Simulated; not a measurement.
**Run report: Zn3InGaO6, geometry relaxation (part 2 of 2)**

The same run, continued: Zn3InGaO6 (11 atoms in the cell); DFT r2SCAN, scalar-relativistic, plane waves, PAW; cutoff 500 eV, 12×12×12 k-mesh, Gaussian smearing of 0.02 eV. The structure derives from a Materials Project entry. The run did not end well.

Geometry of the input (Å; fractional positions):
```
1.6685  0.9633  14.0415
-1.6685  0.9633  14.0415
0.0000  -1.9266  14.0415
Zn 0.2610  0.2610  0.2610
Zn 0.7411  0.7411  0.7411
Zn 0.8657  0.8657  0.8657
In 0.0009  0.0009  0.0009
Ga 0.1372  0.1372  0.1372
O  0.9132  0.9132  0.9132
O  0.0898  0.0898  0.0898
O  0.1847  0.1847  0.1847
O  0.8043  0.8043  0.8043
O  0.6939  0.6939  0.6939
O  0.3083  0.3083  0.3083
```

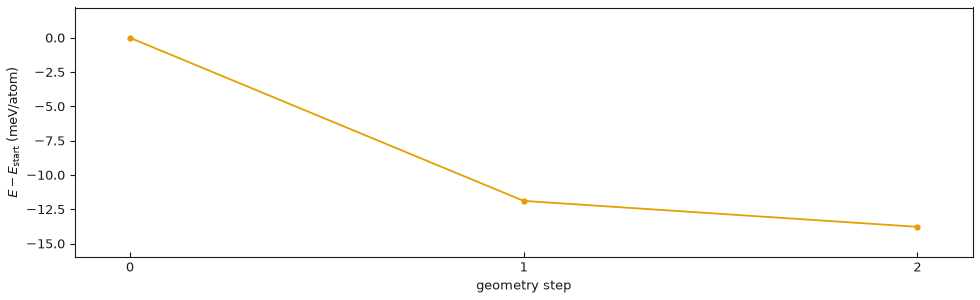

Figure 1. Progress of the relaxation, step by step (the first geometry is step 0 here and step 1 in the log).

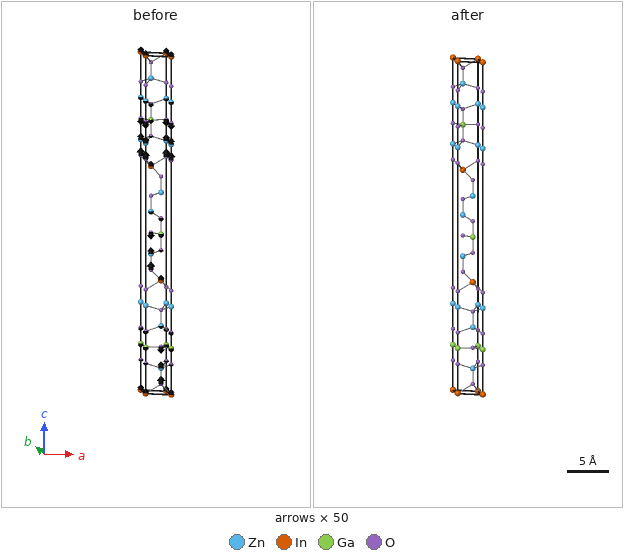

Figure 2. Before (left) and after (right) the relaxation, at one scale (ball-and-stick view of the cell 3 times as large as that of the calculation, set on its symmetry axes, seen slightly off an axis). The black arrows give the displacements (without the part carried along by the change of the cell), magnified 50 times. The run was cut off at its time limit before it had confirmed the relaxation, so the last structure need not be the relaxed one. O10 moves most relative to the cell: 0.021 Å. By element the largest moves are O 0.021 Å, Zn 0.017 Å, In 0.013 Å, Ga 0.010 Å. The drawn cell changes as follows: a = b 3.337 → 3.283 Å (−1.6 %), c 42.125 → 41.401 Å (−1.7 %); the volume changes by −4.9 %. Among the contacts that change: Zn2–O7 2.032 → 1.992 Å, Ga5–O7 1.998 → 1.958 Å, Zn2–O10 1.989 → 1.951 Å, Ga5–O8 2.003 → 1.970 Å. The space group stays R3m (No. 160). The energy falls by 13.8 meV per atom in 2 geometry steps. Largest force component: 0.14 eV/Å at the start, 0.1 eV/Å at the end. The pressure goes from −7.21 to 0.41 GPa. (Atoms are counted from 1 in the order of the input.)

```
Step cancelled. What follows is not a result of the run: it is the report of the last solve that finished, which converged after 7 SCF iterations.
Free energy (F): -22794.695505 eV
Harris-Foulkes:  -22794.695505 eV  (|F-HF|=1.66e-7)
Internal energy: -22794.695505 eV  (E = F + TS)
E sigma→0 (E₀):  -22794.695505 eV
Fermi energy:    8.539016 eV
--- Per-component energies (eV) ---
  E_band       = 33.893381
  E_kinetic    = 1811.606483
  E_local      = -10140.267266  (includes V_loc(G=0)·N_el)
  E_nonlocal   = 2966.294522
  E_hartree    = 4266.628898
  E_xc         = -1069.562825
  E_vxc        = -952.130200  (∫ρ·V_xc dr)
  E_paw        = -12730.726919  (= ΣΔE_a)
  E_vpaw       = -2243.530784  (= ΣTr[D̂ρ^β])
  E_aug_tail   = 0.004882  (compensation charges beyond the density's cutoff)
  E_vtau       = 58.639013  (kinetic-family band-sum trace: ∫τ·v_τ [+ j·A + Jᵃ·Aᵃ] dr)
  E_ewald      = -7898.246256
  E_core_change = -0.427026  (= ΣΔE_core)
  E_smearing   = -0.000000  (= −TS)
  E_closure    = 0.000000  (closes the sum)
  Σ components = -22794.695505   (vs F -22794.695505, Δ=0.00e0)
--- Forces (eV/Å), atoms counted from 1 ---
  atom   1  Zn     0.00000000     0.00000000     0.02321195
  atom   2  Zn     0.00000000    -0.00000000    -0.02307151
  atom   3  Zn     0.00000000    -0.00000000     0.03207364
  atom   4  In     0.00000000    -0.00000000     0.01133425
  atom   5  Ga     0.00000000     0.00000000     0.00443881
  atom   6  O      0.00000000     0.00000000    -0.00658100
  atom   7  O      0.00000000    -0.00000000    -0.01288280
  atom   8  O      0.00000000    -0.00000000    -0.00570493
  atom   9  O      0.00000000     0.00000000    -0.00052702
  atom  10  O     -0.00000000    -0.00000000    -0.09955304
  atom  11  O      0.00000000     0.00000000     0.07719936
  max |Σ_I F_I| component: 6.23e-5 eV/Å
--- Stress (GPa, compression-positive) ---
        0.393822       0.000000      -0.000000
        0.000000       0.393822       0.000000
       -0.000000       0.000000       0.134229
  P = ⅓ Tr σ = 0.3073 GPa (3.073 kbar)
--- Band table (eV; the first three rows and the last of 189) ---
  k-point 0: bands = ["-12.5877", "-11.2885", "-10.9685", "-10.8016", "-10.5368", "-10.1436", "-6.4581", "-6.4581", "-5.9569", "-5.9569", "-5.5370", "-5.4892", "-5.4892", "-5.3796", "-5.0996", "-5.0996", "1.7568", "2.1202", "2.2329", "2.2329", "2.3207", "2.3207", "2.3716", "2.3716", "2.4305", "2.6455", "3.4375", "3.4375", "3.4712", "3.4712", "3.5534", "3.5568", "3.5568", "4.7630", "4.7630", "4.8518", "5.4950", "6.0305", "6.2128", "6.2128", "6.8064", "6.8064", "7.2803", "7.2803", "7.3013", "7.4643", "7.4643", "7.7612", "7.7612", "9.3163", "11.2006", "11.3925", "13.2432", "13.5663", "14.1048", "17.7639", "18.5930", "18.6362", "18.6362", "20.0652"]
  k-point 1: bands = ["-12.5456", "-11.2419", "-10.9404", "-10.7882", "-10.5183", "-10.1732", "-6.4446", "-6.4400", "-5.9650", "-5.9580", "-5.5354", "-5.4644", "-5.4375", "-5.3626", "-5.1034", "-5.0947", "1.7888", "2.1139", "2.1899", "2.2572", "2.2957", "2.3473", "2.3649", "2.4002", "2.4648", "2.6011", "3.3486", "3.4338", "3.4523", "3.4693", "3.5062", "3.5560", "3.6623", "4.5407", "4.6700", "4.8725", "5.4602", "5.7767", "6.1295", "6.3011", "6.6378", "6.7904", "7.1204", "7.2055", "7.2276", "7.2909", "7.4136", "7.5540", "7.7057", "9.8017", "11.3894", "11.6265", "13.4172", "13.7674", "14.3917", "17.6746", "18.1344", "18.7889", "18.8439", "19.8901"]
  k-point 2: bands = ["-12.4278", "-11.1133", "-10.8638", "-10.7519", "-10.4714", "-10.2446", "-6.3994", "-6.3897", "-5.9872", "-5.9610", "-5.5330", "-5.4012", "-5.3584", "-5.2947", "-5.1077", "-5.0410", "1.8536", "1.9736", "2.1227", "2.2273", "2.3214", "2.3718", "2.4206", "2.4501", "2.4817", "2.5924", "3.2310", "3.4136", "3.4265", "3.4659", "3.4689", "3.5532", "3.6315", "4.3966", "4.4300", "4.7521", "5.1452", "5.5361", "5.9039", "5.9549", "6.4099", "6.7121", "6.7245", "6.8603", "7.0019", "7.1668", "7.2848", "7.3314", "7.5570", "10.7791", "11.8924", "12.1902", "13.8381", "14.2537", "15.1077", "17.2164", "17.7819", "18.6312", "19.2051", "19.4225"]
  k-point 188: bands = ["-12.5876", "-11.2947", "-10.9369", "-10.8300", "-10.5359", "-10.1414", "-6.4581", "-6.4581", "-5.9569", "-5.9569", "-5.5375", "-5.4892", "-5.4892", "-5.3791", "-5.0996", "-5.0996", "1.7823", "2.0984", "2.2330", "2.2330", "2.3205", "2.3205", "2.3233", "2.3717", "2.3717", "2.7926", "3.4431", "3.4431", "3.4634", "3.4634", "3.5020", "3.5591", "3.5591", "4.7627", "4.7627", "4.9591", "5.2296", "6.2146", "6.2146", "6.4226", "6.8029", "6.8029", "6.9679", "7.2820", "7.2820", "7.4658", "7.4658", "7.7600", "7.7600", "9.9522", "10.1097", "12.2687", "12.8424", "13.5682", "14.1873", "17.7256", "18.6360", "18.6360", "18.6869", "20.0926"]
End of that report.
Error: SIGTERM received: cancelled by the caller after 5 completed SCF iterations
```

## Trajectory as extended XYZ (Å, eV, eV/Å), 3 frames, from step=1 to step=3
```
11
Lattice="1.6685 0.9633 14.0415 -1.6685 0.9633 14.0415 0.0000 -1.9266 14.0415" Properties=species:S:1:pos:R:3:forces:R:3 step=1 energy=-22794.54395 pressure_GPa=-7.21
Zn    0.0000    0.0000   10.9932    0.0000   0.0000   0.0188
Zn    0.0000    0.0000   31.2191    0.0000   0.0000   0.0776
Zn    0.0000    0.0000   36.4684    0.0000   0.0000  -0.0414
In    0.0000    0.0000    0.0377    0.0000   0.0000   0.0263
Ga    0.0000    0.0000    5.7784    0.0000   0.0000  -0.0377
O     0.0000    0.0000   38.4684    0.0000   0.0000  -0.0096
O     0.0000    0.0000    3.7808    0.0000   0.0000   0.0284
O     0.0000    0.0000    7.7813    0.0000   0.0000  -0.0907
O     0.0000    0.0000   33.8794    0.0000   0.0000  -0.0642
O     0.0000    0.0000   29.2301    0.0000   0.0000  -0.0503
O     0.0000    0.0000   12.9861    0.0000   0.0000   0.1425
11
Lattice="1.6534 0.9546 13.8394 -1.6534 0.9546 13.8394 0.0000 -1.9092 13.8394" Properties=species:S:1:pos:R:3:forces:R:3 step=2 energy=-22794.67471 pressure_GPa=-2.24
Zn    0.0000    0.0000   10.8515    0.0000   0.0000   0.0223
Zn    0.0000    0.0000   30.7641    0.0000   0.0000   0.0140
Zn    0.0000    0.0000   35.9425    0.0000   0.0000   0.0267
In    0.0000    0.0000    0.0472    0.0000   0.0000  -0.0048
Ga    0.0000    0.0000    5.6836    0.0000   0.0000  -0.0187
O     0.0000    0.0000   37.9270    0.0000   0.0000  -0.0175
O     0.0000    0.0000    3.7095    0.0000   0.0000   0.0113
O     0.0000    0.0000    7.6663    0.0000   0.0000  -0.0481
O     0.0000    0.0000   33.3754    0.0000   0.0000  -0.0282
O     0.0000    0.0000   28.7957    0.0000   0.0000   0.3293
O     0.0000    0.0000   12.8288    0.0000   0.0000  -0.2866
11
Lattice="1.6417 0.9478 13.8004 -1.6417 0.9478 13.8004 0.0000 -1.8956 13.8004" Properties=species:S:1:pos:R:3:forces:R:3 step=3 energy=-22794.69550 pressure_GPa=0.41
Zn    0.0000    0.0000   10.8028    0.0000   0.0000   0.0232
Zn    0.0000    0.0000   30.7002    0.0000   0.0000  -0.0231
Zn    0.0000    0.0000   35.8351    0.0000   0.0000   0.0321
In    0.0000    0.0000    0.0506    0.0000   0.0000   0.0113
Ga    0.0000    0.0000    5.6690    0.0000   0.0000   0.0044
O     0.0000    0.0000   37.8053    0.0000   0.0000  -0.0066
O     0.0000    0.0000    3.7108    0.0000   0.0000  -0.0129
O     0.0000    0.0000    7.6386    0.0000   0.0000  -0.0057
O     0.0000    0.0000   33.2799    0.0000   0.0000  -0.0005
O     0.0000    0.0000   28.7495    0.0000   0.0000  -0.0996
O     0.0000    0.0000   12.7650    0.0000   0.0000   0.0772
```

## Outcome

```csv
quantity,value
outcome,stopped at the time limit
space group (tolerance 0.01 Å),R3m (160)
final cell,"a = 13.930 Å, b = 13.930 Å, c = 13.930 Å, α = 13.54°, β = 13.54°, γ = 13.54°"
wall time,9.2 min (CPU time 18 min)
peak memory,1.7 GiB
```

The run was cut off by its time limit, so the output is incomplete.
